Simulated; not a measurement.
System: a (101) slab cut from TiAl3 (I4/mmm), unrelaxed, ended by Ti above and Al below, 16 atoms in the cell.

```
Al Ti
1.0
     3.82400    0.00000    0.00000
    -1.91200    4.68941    0.00000
     0.00000    0.00000   28.09391
Al Ti
12 4
Direct
  0.29156 0.58312 0.26696
  0.58312 0.16624 0.29803
  0.87468 0.74936 0.32911
  0.45780 0.91560 0.39125
  0.74936 0.49873 0.42232
  0.04092 0.08185 0.45339
  0.62404 0.24809 0.51554
  0.91560 0.83121 0.54661
  0.20716 0.41433 0.57768
  0.79029 0.58057 0.63982
  0.08185 0.16369 0.67089
  0.37341 0.74681 0.70197
  0.16624 0.33248 0.36018
  0.33248 0.66497 0.48446
  0.49873 0.99745 0.60875
  0.66497 0.32993 0.73304
```

DFT r2SCAN, scalar-relativistic, plane waves, PAW, no spin polarisation, 10×8×1 k mesh, 500 eV cutoff, Gaussian smearing of 0.1 eV.

What does the potential across the slab give for the work function?

The work function is 2.83 eV at the right face and 4.68 eV at the left. The vacuum level is 1.84 eV higher at the left than at the right, so the slab carries a dipole along its normal; the ramp in the vacuum, at or near the edge of the plot, is the dipole correction that keeps each side flat. The outermost atoms are 13.1 Å apart, which leaves 15.0 Å of vacuum in a cell 28.1 Å high.

The atoms aren't at rest in this cell (largest force 1.0 eV/Å), so the relaxed material can differ.

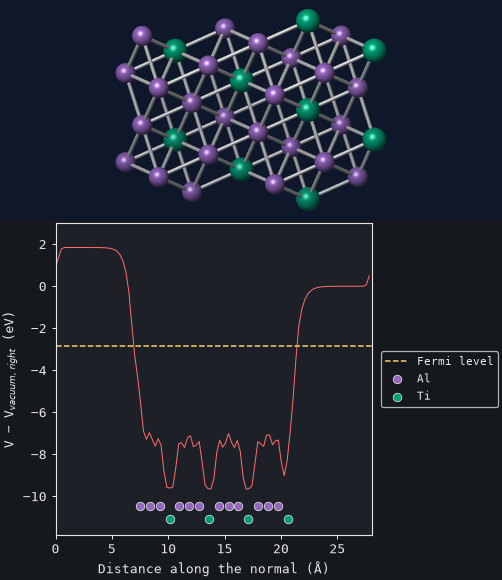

Plane-averaged electrostatic potential energy of an electron across the slab; circles at the bottom mark the heights of the atoms. The structure is drawn too.

The r2SCAN single point behind this (16 atoms in its input) took 83 s of wall time on 2 threads of Intel Xeon 6975P-C (Granite Rapids), with a peak memory of 2.3 GiB. Launch command: `dft run input.yaml --threads 2 --pin off --max-ram 5120MiB --backend cpu --events-out ev --progress --plain --runs-dir out`. The host was shared with other jobs. The program was a development build.
